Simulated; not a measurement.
# Run report: MoS$_{2}$, single-point calculation (part 1 of 3)

MoS$_{2}$ (R-3m, 3 atoms in the cell), computed with DFT r2SCAN+U, scalar-relativistic, plane waves, PAW, Ueff = 2.5 eV on Mo atom 1 d, spin-polarised.

The structure derives from an entry of the Crystallography Open Database. It belongs to a series of runs on one base structure; here: random orbitals: harmonics, high filling. Figures and captions count atoms from 1; the log counts them from 0 in places.

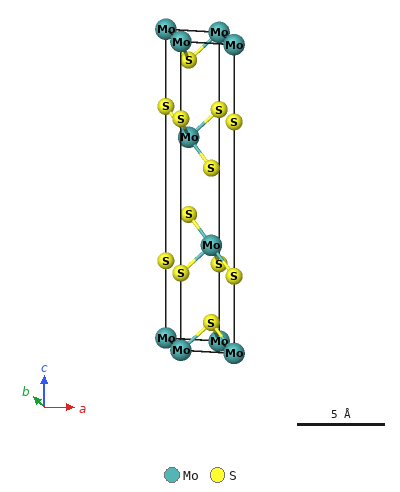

**Figure 1.** The input geometry (ball-and-stick view of the cell 3 times as large as that of the calculation, set on its symmetry axes, seen slightly off an axis). Near neighbours in the crystal (not all of them lie inside the picture): Mo has 6 S at 2.39 Å; S has 3 Mo at 2.39 Å.

### Results in brief

```tsv
quantity	value
outcome	converged
space group (tolerance 0.01 Å)	R-3m (166)
electrons treated	26
free energy	−6778.1286 eV
Fermi energy	11.168 eV
gap on the k-point mesh	none (metallic)
net moment of the cell	0.13 μB
integrated absolute moment	0.24 μB
pressure	7.46 GPa
largest force (length of the vector)	0.803 eV/Å
hardware	4 threads of AMD EPYC (Zen 5), 24 GiB of memory available, shared host
wall time	11 s (CPU time 41 s)
peak memory	0.76 GiB
```

Warnings of the run: the typed occupations were not kept; no lower state was ruled out; the occupation matrices lower the symmetry. The cell is under a pressure of 7.5 GPa at this level, so it is not at its volume of zero pressure.

### Input
```yaml
crystal:
  lattice:
    - [1.58550029, 0.91538902, 6.11499825]
    - [-1.58550029, 0.91538902, 6.11499825]
    - [0.0, -1.83077804, 6.11499825]
  atoms:
    - { symbol: Mo, position: [0.0, 0.0, 0.0], spin: 2.0 }
    - { symbol: S, position: [0.75, 0.75, 0.75] }
    - { symbol: S, position: [0.25, 0.25, 0.25] }
basis:
  ecutwfc: 500
  ecutrho_ratio: 4
kpoints:
  mp_grid: { grid: [7, 7, 7] }
hamiltonian:
  xc: r2scan
  hubbard:
    sites:
      - { site: 0, l: d, u_eff: 2.5, starting_ns: [{ spin: up, occupation_matrix: s0up }, { spin: down, occupation_matrix: s0down }] }
    occupation_matrices:
      s0up:
        matrix:
          - [0.02, 0.0, 0.0, 0.0, 0.0]
          - [0.0, 0.02, 0.0, 0.0, 0.0]
          - [0.0, 0.0, 0.97, 0.0, 0.0]
          - [0.0, 0.0, 0.0, 0.97, 0.0]
          - [0.0, 0.0, 0.0, 0.0, 0.02]
      s0down:
        matrix:
          - [0.02, 0.0, 0.0, 0.0, 0.0]
          - [0.0, 0.02, 0.0, 0.0, 0.0]
          - [0.0, 0.0, 0.02, 0.0, 0.0]
          - [0.0, 0.0, 0.0, 0.02, 0.0]
          - [0.0, 0.0, 0.0, 0.0, 0.02]
    ns_hold: { iters: 12 }
scf:
  occupations: { method: gaussian, width: 0.05 }
  lower_state_search: "off"
  max_iter: 150
output:
  forces: true
  stress: true
  eigenvalues: true
  populations: true
  hubbard: { sites: [{ site: 0, l: d }] }
  write_density: true
  write_potential: true
  elf: true
  volumetric_format: npy
magnetization:
  spin_polarized: true
```

Launch command:
```bash
dft run input.yaml --threads 4 --pin off --max-ram 6144MiB --backend cpu --events-out ev --progress --plain --runs-dir out
```

### Log
```
Warning: crystal.symmetry: narrowed to the stabiliser of the occupation matrices — unitary ops 12 → 4; lowered by the specified shell (site 0, l: d); largest admitted image defect 4.4e-16, smallest excluded 7.1e-1 — at a splitting's scale: the group the occupation matrices' own texture admits
basis.fft_grid_basis auto: the FFT boxes are laid along the combinations [[1, -1, 0], [0, 1, 0], [0, -1, 1]] of the cell's own vectors, 3.171, 6.383 and 3.171 Å long. The dense box has 24×48×24 points. Along the cell's own vectors, as sized, it would have 48×48×48, 4.00 times as many. Of the 12 symmetry operations that the crystal satisfies within crystal.symmetry.tolerance (time reversal apart; of a slab, those that keep its plane) the dense box along the cell's own vectors carries 12, and the one as laid loses 8 of those. basis.fft_grid_basis: typed keeps the cell's own vectors: state it where this run's energies or levels are differenced outside the engine with another run's, or held beside a run that keeps those vectors. Those combinations have planes normal to reciprocal vector 3, as the cell's own vectors have. Each planar average written beside output.write_density, output.write_potential has a row for each plane of the box: 24. The volumetric files lie along those combinations, not along the cell's own vectors: a cube or XSF file states them, and fields.json those of NumPy files.
Mo: projections on atomic orbitals take those of the free atom [Ar 3d10] 4s2 4p6 4d5 5s1, of charge +0.00 (hamiltonian.pseudopotentials.projection_atoms); the dataset's partial waves leave at most 6.0e-6 of an orbital's norm unspanned inside its sphere
S: projections on atomic orbitals take those of the free atom [Ne] 3s2 3p4, of charge +0.00 (hamiltonian.pseudopotentials.projection_atoms); the dataset's partial waves leave at most 1.6e-7 of an orbital's norm unspanned inside its sphere
Engine: dft, x86_64-unknown-linux-gnu
Pseudopotentials: kind: paw
Pseudopotential: Mo, paw, valence charge 14, recommended cutoff 500 eV (meta_gga), Mo.paw
Pseudopotential: S, paw, valence charge 6, recommended cutoff 500 eV (meta_gga), S.paw
Functional definition: r2SCAN
  parameter k0 = 0.174
  parameter k1 = 0.065
  parameter a1 = 4.9479
  exchange = r2scan_x(k0 = k0, k1 = k1, a1 = a1)
  correlation = r2scan_c
Crystal: 3 atoms, lattice volume = 53.250 Å³
Basis set: ecut = 500 eV, 1355 PW (Γ), FFT grids on a1−a2, a2, −a2+a3, exchange–correlation on 96×192×96 points (64 copies of the dense FFT grid, shifted against one another)
Bands: 18, of which v1, the nominal top of the filled ones, is band 13 counted from 1 (12 counted from 0)
Symmetry: 4 space group operations
k-points: 100 of 343
Non-local potential: Mo, projectors of the file, l = 0: 3, l = 1: 2, l = 2: 2, l = 3: 1
Non-local potential: S, projectors of the file, l = 0: 2, l = 1: 2, l = 2: 2
PAW form: soft (Blöchl's): semilocal exchange-correlation on the pseudo side does not see the compensation charge
PAW frozen core: Mo, regenerated for the run's functional (the file was generated under x = pbe(κ = 0.804, μ = 0.2195149727645171), c = pbe(β = 0.06672455060314922))
PAW frozen core: S, regenerated for the run's functional (the file was generated under x = pbe(κ = 0.804, μ = 0.2195149727645171), c = pbe(β = 0.06672455060314922))
PAW one-centre angular grid: Mo, 590 points (default); XC on 160 Gauss nodes
PAW one-centre angular grid: S, 302 points (default); XC on 160 Gauss nodes
Initial density: superposition of atomic densities (chi_scale 0.1, normalization cell)
Starting moments: Σ|m| = 2 μB on 1 of 3 sites
Initial wavefunctions: pseudopotential atomic-orbital guess
Functional: x = r2scan, c = r2scan; τ floored in thin density (d = 2e-4 eV/Å³)
```
